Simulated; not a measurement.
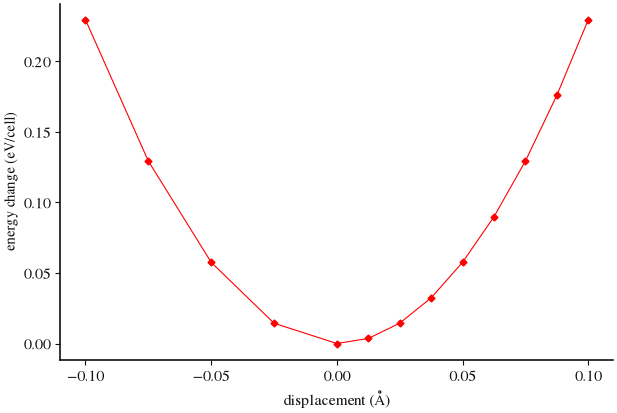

The picture above shows the energy change against displacement for C, space group Fd-3m (No. 227).

Structure:
```xyz
8
Lattice="3.5603 0.0000 0.0000 0.0000 -3.5603 0.0000 0.0000 0.0000 -3.5603" Properties=species:S:1:pos:R:3 pbc="T T T"
C     1.7801    0.0000    0.0000
C     0.0000   -1.7801    0.0000
C     0.0000    0.0000   -1.7801
C     1.7801   -1.7801   -1.7801
C     2.6702   -2.6702   -2.6702
C     0.8901   -0.8901   -2.6702
C     0.8901   -2.6702   -0.8901
C     2.6702   -0.8901   -0.8901
```

Method: one atom of a crystal moved along a line, all else fixed, by plane-wave density functional theory with PAW datasets, free energies less that of the undisturbed cell; scalar-relativistic. Level: r2SCAN, no spin polarisation.

wave cutoff 500 eV; k mesh 6×6×6; occupations Gaussian; smearing width 0.05 eV; k shift (0, 0, 0) (mesh steps); start relaxed; moved atom 1; direction (0, 0, 1) (Cartesian unit vector).

The points at displacement −0.075, −0.025, 0.05 and 0.1 follow from computed ones by symmetry.

Q: Does the undistorted structure sit at the bottom of the curve?

A: Yes: the energy rises on both sides of the starting structure, which is therefore a minimum along this path.

Q: What does the calculation give for the harmonic force constant k (E = k x²/2 near the start)?

A: 46.1 eV/Å².

Timing: 9 of the runs behind this (r2SCAN single point; inputs of 8 atoms) needed 1.6 to 7.2 s of wall time each (median 5.4 s), on one thread of Intel Xeon 6975P-C (Granite Rapids). Launch command: `dft run input.yaml --threads 1 --pin off --max-ram 2560MiB --backend cpu --events-out ev --progress --plain --runs-dir out`. The hosts were shared with other jobs. The program was a development build.
